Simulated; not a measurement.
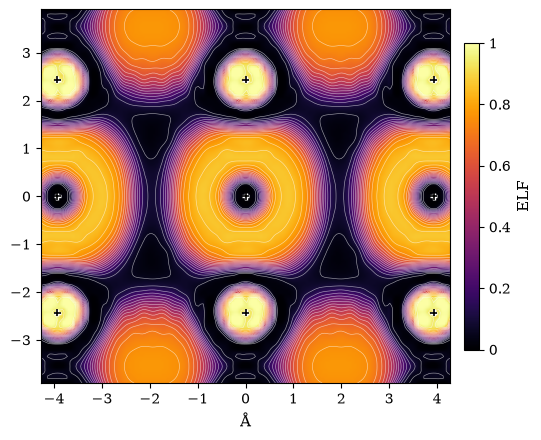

The electron localisation function on a plane through atoms (crosses mark nuclei in the plane).

The calculation used Kohn-Sham DFT of a periodic cell, PBE, built-in PAW.

Candidates:
A. Li2S, a = 3.93 Å, b = 3.93 Å, c = 7.11 Å, α = 90.00°, β = 90.00°, γ = 120.00°. Space group P6₃/mmc; a cell that goes back to a database of computed crystals (as listed there, or changed since), not necessarily the ambient phase.
B. AlAs, a = 3.83 Å, b = 3.83 Å, c = 6.07 Å, α = 90.00°, β = 90.00°, γ = 120.00°. Space group P6₃/mmc; a cell that goes back to a database of computed crystals (as listed there, or changed since), not necessarily the ambient phase; computed pressure about −3 GPa in this cell.
C. SnO, a = 3.81 Å, b = 3.81 Å, c = 4.89 Å, α = 90.00°, β = 90.00°, γ = 90.00°. Space group P4/nmm; a cell that goes back to a database of computed crystals (as listed there, or changed since), not necessarily the ambient phase; computed pressure about 2 GPa in this cell; the program warned that the cutoff is below the recommended one.

Which system is this?

Candidate A: Li2S on the (100) plane of the conventional cell, which holds S and Li. Li–S (2.43 Å): the ELF peaks at about 0.85 in the valence shell of S, 0.8 Å from its nucleus, and falls to about 0 next to Li; a closed-shell, largely ionic contact.

Timing: 3 timed runs behind this (PBE single point; inputs of 4 to 6 atoms) took 3.8 to 8.1 s of wall time each, on 2 threads of Intel Xeon at 2.5 GHz (Skylake/Cascade Lake). Launch command: `dft run input.yaml --threads 2 --pin off --max-ram 5120MiB --backend cpu --events-out ev --progress --plain --runs-dir out`. The hosts were shared, and the program was a development build.
